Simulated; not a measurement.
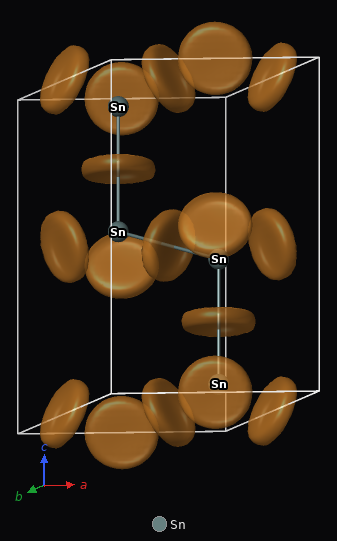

Figure 1: Sn. Isosurface of the ELF at 0.55 (orange), seen at an oblique angle. Only the valence region is drawn (cores and ρ < 0.01 e/Å³ removed). Sticks mark near contacts.

Space group P6₃/mmc; a cell that goes back to a database of computed crystals (as listed there, or changed since), not necessarily the ambient phase.

Method: DFT PBE, scalar-relativistic, plane waves, PAW.

### What do the ELF domains correspond to?

The ELF exceeds this value in eight regions between bonded Sn–Sn atoms, counted in one cell of 4 atoms. Any copies at cell faces, edges or corners count once. Profiles from the grid: Sn–Sn (2.88 Å): the ELF peaks at about 0.65 between the atoms.

Cost: a run of the PBE cell relaxation behind this (4 atoms in its input) took 47 s of wall time on one thread of AMD EPYC 7R43 (Zen 3), with a peak memory of 0.62 GiB. The host was shared with other jobs. The program was a development build.
